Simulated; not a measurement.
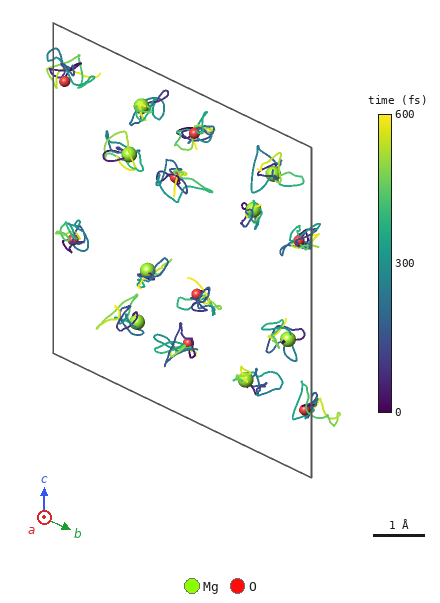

Molecular dynamics of a 16-atom cell of MgO, 600 fs long. It starts from the last geometry of an earlier run, with fresh velocities. Lines trace each atom's path, coloured by time; spheres stand at the starting positions. Seen along the a axis in the simulation cell.

All numbers below come from DFT PBEsol, scalar-relativistic, plane waves, PAW. Settings: plane-wave cutoff 420 eV; k-point mesh 2 × 2 × 2; Fermi-Dirac smearing 0.19 eV; volume 1.06 times that of the reference cell; Langevin thermostat (NVT); set temperature 2200 K; time step 2 fs; friction 0.02 per fs.

Q: What do the traces tell about the motion?

A: Root-mean-square distances from the starting positions over the second half, with the common drift of all atoms taken out: O 0.41 Å, Mg 0.39 Å. Against the typical shortest distance between atoms in the first frame, about 1.9 Å these are large excursions, but over 600 fs one can't yet tell strong vibration from the start of diffusion. Over the second half the temperature averages 2067 K (spread ±361 K). The potential energy in the second half lies on average 203 meV per atom above the first frame. The mean pressure there is 1.0 GPa.

Cost: 12 min on 4 threads of Intel(R) Xeon(R) Processor @ 2.70GHz (shared host), peak memory 0.66 GiB.
